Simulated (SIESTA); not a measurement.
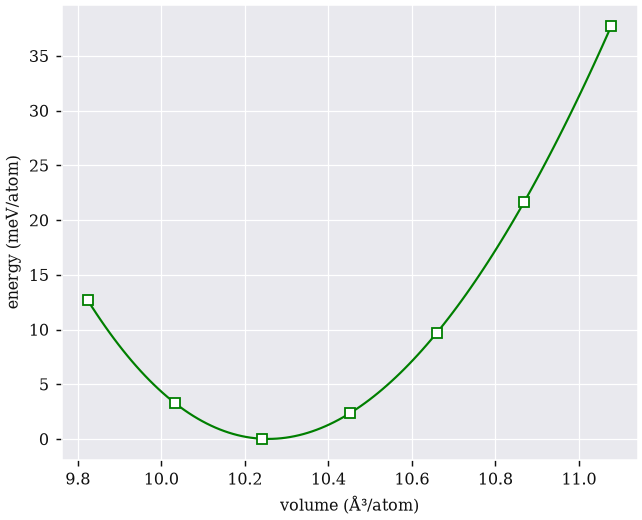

The plot gives the computed energy against volume for AlN, space group P6_3mc (No. 186).

Starting cell:
```yaml
crystal:
  lattice:
    - [3.11300, 0.00000, 0.00000]
    - [-1.55650, 2.69594, 0.00000]
    - [0.00000, 0.00000, 4.98100]
  atoms:
    - { symbol: Al, position: [0.66667, 0.33333, 0.50000] }
    - { symbol: Al, position: [0.33333, 0.66667, 0.00000] }
    - { symbol: N, position: [0.66667, 0.33333, 0.88000] }
    - { symbol: N, position: [0.33333, 0.66667, 0.38000] }
```

How it was computed, with SIESTA 5.4.2: DFT in numerical atomic orbitals with pseudopotentials, no spin polarisation; energies at scaled volumes of the given cell, shape and fractions fixed, counted from the fit's minimum, third-order Birch-Murnaghan fit. Level: LDA.

k mesh 10×10×6; occupations Fermi–Dirac; smearing width 0.05 eV; potentials PseudoDojo 0.4 standard, converted to PSML, two zetas on semicore shells; program settings basis DZP, mesh cutoff 800 Ry.

This calculation gives: equilibrium volume 10.26 Å³/atom and bulk modulus 208 GPa.

Now N is replaced by As on all its sites, which gives AlAs in the same structure. The second calculation uses k mesh 8×8×4. Predict the effect.

The equilibrium volume rises from 10.26 to 22.53 Å³/atom (+120 %) and the bulk modulus falls from 208 to 75 GPa (−64 %).

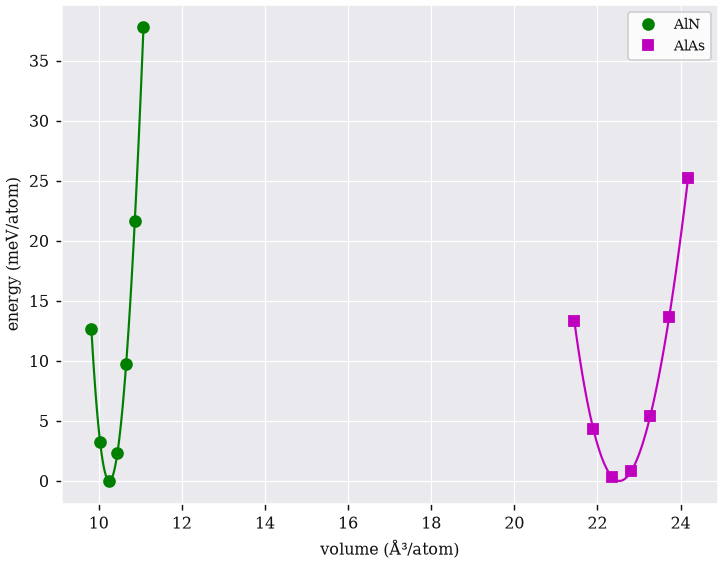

The two results together.

For both, limits of the calculation: mulliken charges of long orbitals; the atomic fractions, and in a volume scan the shape, are frozen while scaling, which makes layered, chain and framework solids too stiff.

V0 and the bulk modulus come from third-order Birch–Murnaghan fits.

Timing: of two timed runs behind this (LDA equation of state; inputs of 4 atoms), the shorter needed 7.1 min of wall time and the longer 20 min, on one thread of Arm Neoverse V2 or Intel Xeon Platinum 8488C (Sapphire Rapids). The hosts were shared with other jobs, which can slow a run.
